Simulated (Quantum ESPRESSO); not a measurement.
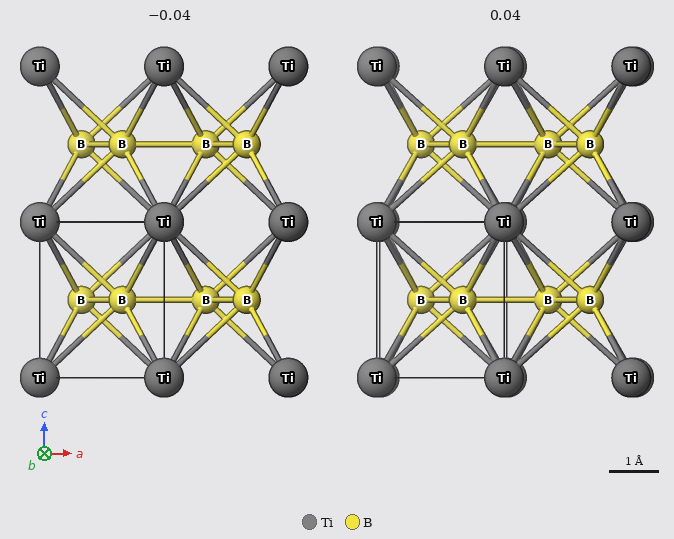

Crystalline TiB2 (set up in P2/m), held at several strains, with the atoms relaxed (per unit of the tabulated number the cell is strained by 0.5 along [−3 −2 0], −0.5 along [1 −3 0]). The picture shows the first and the last member. The picture is a ball-and-stick view of the cell of the calculation, repeated 2 × 1 × 2 with one cell outlined, seen along the b axis.

Computed with Quantum ESPRESSO 7.5: PBEsol, GBRV 1.5 PBEsol. (plane-wave cutoff 612.3 eV; k-point mesh 10 × 10 × 8; occupations fermi-dirac; smearing width 0.05 eV; no spin polarisation)

```csv
strain,energy (meV/atom)
−0.04,11.76
−0.02,?
−0.01,0.73
0,0.00
0.01,0.73
0.02,2.91
0.04,11.76
```

**Fill in the missing row.**

A parabola through three neighbouring rows (−0.04, −0.01, 0) gives, with Lagrange weights, (0.1667)(11.76) + (1.3333)(0.73) + (−0.5000)(0.00) = 2.93 meV/atom. The calculation gives 2.91 meV/atom. The estimate is 0.02 meV/atom too high. From the first member to the last: Ti–Ti 3.082 → 2.977 Å, Ti–Ti 2.977 → 3.082 Å, B–Ti 2.405 → 2.355 Å.

The whole series:

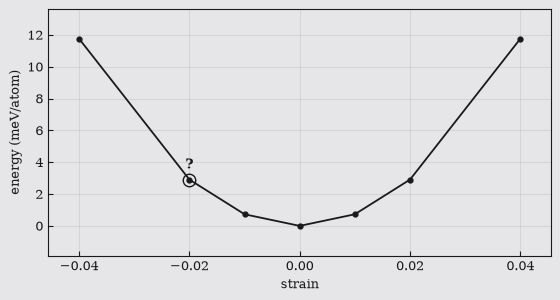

Whether another phase lies lower wasn't checked.

Cost: 7 timed runs behind this (PBEsol relaxation; inputs of 3 atoms) needed 6.6 to 50 s of wall time each (median 46 s), on 2 MPI ranks of Arm Neoverse V2. Launch command: `OMP_NUM_THREADS=1 mpirun -n 2 pw.x -nk 2 -in pw.in > pw.out`. The hosts were shared with other jobs.
